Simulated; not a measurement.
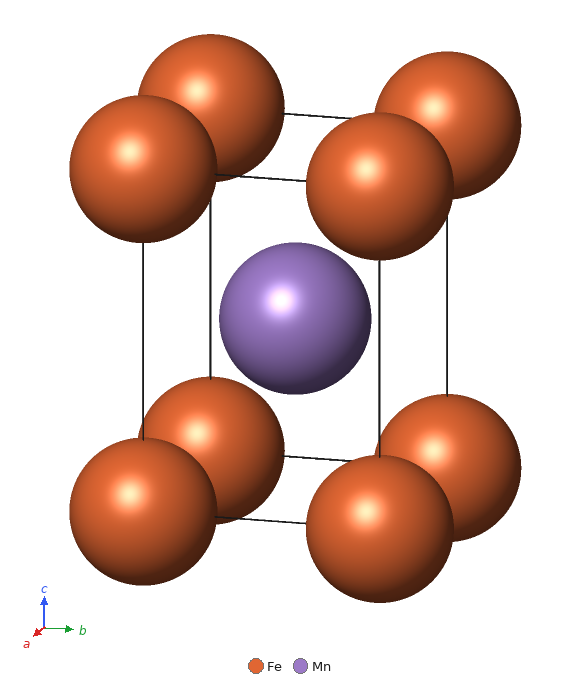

The figure gives a spheres-only picture of the atoms, viewed slightly off an axis. Lines trace the edges of the conventional unit cell.

The box has a = 2.477 Å, b = 2.477 Å, c = 3.570 Å, α = 90.00°, β = 90.00°, γ = 90.00°.

**Find the formula by counting the atoms in the cell.**

MnFe. The cell holds 1 Mn, 1 Fe, counting shared atoms by their share.

**Give the space group.**

P4/mmm (No. 123), with Fe on 1a and Mn on 1d.

**Identify the structure type.**

CuAu (L1₀) type.

The initial geometry was a structure listed in the Materials Project, with elements exchanged, so it need not be a known form of the compound. The geometry comes from a coarse first relaxation with DFT PBE, scalar-relativistic, plane waves, PAW.

Run time: the PBE cell relaxation behind this (2 atoms in its input) took 29 s on one thread (processor not recorded). The program was a development build.
